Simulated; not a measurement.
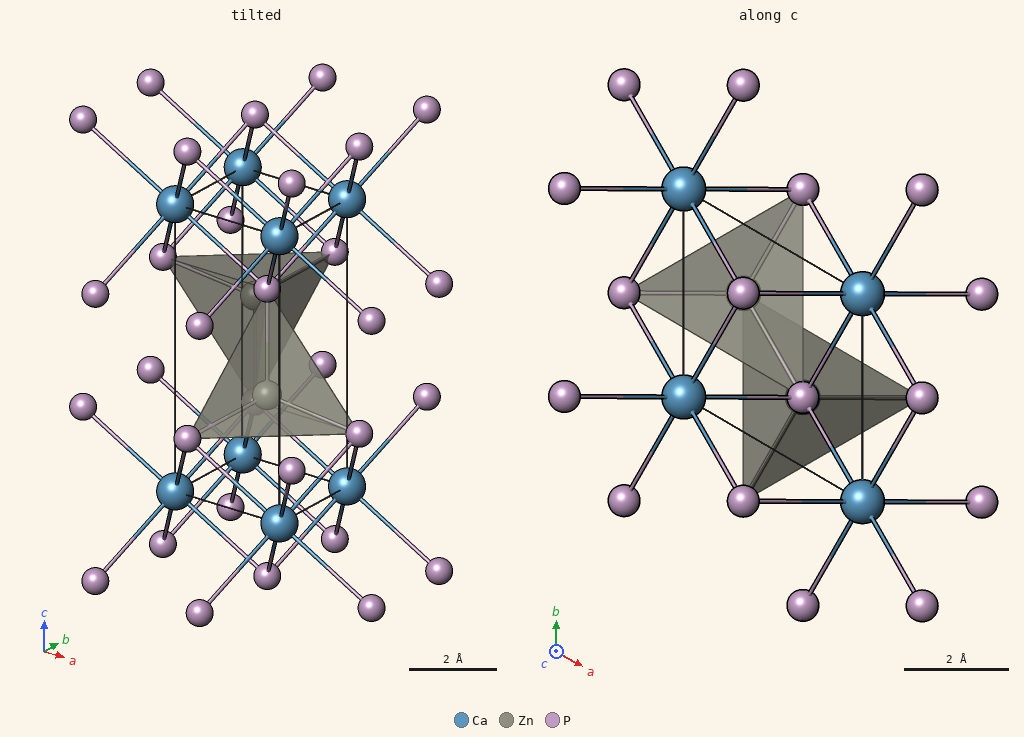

A polyhedral picture of a crystal structure, seen slightly off an axis and along the c axis. Atoms at the boundary of the unit cell (the box) are drawn once for each face, edge or corner they touch. Some atoms of the next cells are drawn as well.

CaZn$_{2}$P$_{2}$, a = 4.014 Å, b = 4.028 Å, c = 6.811 Å, α = 90.00°, β = 90.00°, γ = 120.35°. Strictly the space group is P-1 (No. 2, within 0.01 Å). It is a distorted form of a primitive hexagonal structure, space group P-3m1 (No. 164) within 0.25 Å: CaAl₂Si₂ type. Source of the structure: a structure based on an entry of the Crystallography Open Database. The cell was then strained or its atoms displaced on purpose. An electronic-structure calculation with the program was run on it.

This one geometry was computed with an electronic-structure code (DFT, plane waves, PAW) at three levels of theory: HSE06, PBE and r2SCAN. It was relaxed with r2SCAN and then strained.

**How does the band gap change with the level of theory?**

PBE: a gap of 0.77 eV, indirect; r2SCAN: a gap of 1.05 eV, indirect; HSE06: a gap of 1.45 eV, indirect.

**Collect the results in a table.**

| level | cutoff (eV) | k-mesh of the run's cell | gap (eV) | pressure (GPa) |
| --- | --- | --- | --- | --- |
| HSE06 | 420 | 6×6×2 | 1.45 | 1.3 |
| PBE | 420 | 12×12×4 | 0.77 | 1.4 |
| r2SCAN | 500 | 12×12×4 | 1.05 | 0.0 |

Gaps are taken on the k-mesh, the band path or extra points of each run.

Wall time of the runs with 5 atoms in the input: PBE single point, 15 s; r2SCAN single point, 40 s; HSE06 single point, 95 s. They ran on 4 threads of Arm Neoverse V1. Launch command: `dft run input.yaml --threads 4 --pin off --max-ram 4608MiB --backend cpu --events-out ev --progress --plain --runs-dir out`. Each time covers all that its run computed. The hosts were shared, so the times are rough. The program was a development build.
